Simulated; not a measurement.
The compound is NaTaO₃ (space group Pm-3m, No. 221), taken as a calculation's input that goes back to an entry of the Crystallography Open Database (an earlier step may have relaxed or displaced it).

```
CELL_PARAMETERS angstrom
3.93100 0.00000 0.00000
0.00000 3.93100 0.00000
0.00000 0.00000 3.93100
ATOMIC_POSITIONS crystal
Na 0.00000 0.00000 0.00000
Ta 0.50000 0.50000 0.50000
O 0.50000 0.50000 0.00000
O 0.00000 0.50000 0.50000
O 0.50000 0.00000 0.50000
```

Bonds are taken as O–Ta below 2.2 Å; Na is left out of the net, as the electropositive filling of the structure; no other contact counts. The graph is simplified in the usual way: terminal and isolated atoms are pruned, two-connected atoms become edges.

Derive the underlying net.

The result is a uninodal 6-connected, three-periodic net: Ta is a 6-connected node. O becomes part of the edges. It is the pcu net, known from NaCl, ReO3 and the B-X framework of perovskite. It is a single net, without interpenetration.

| node | links | point symbol | coordination sequence |
| --- | --- | --- | --- |
| Ta | 6 | 4¹²·6³ | 6 18 38 66 102 |

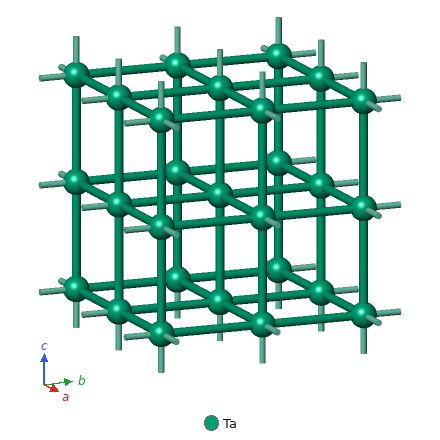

Nodes are coloured by topological kind. Short stubs are edges that leave the cut-out.

Cost: the PBE single point behind this (5 atoms in its input) took 8 s of wall time on one thread (processor not recorded). The program was a development build.
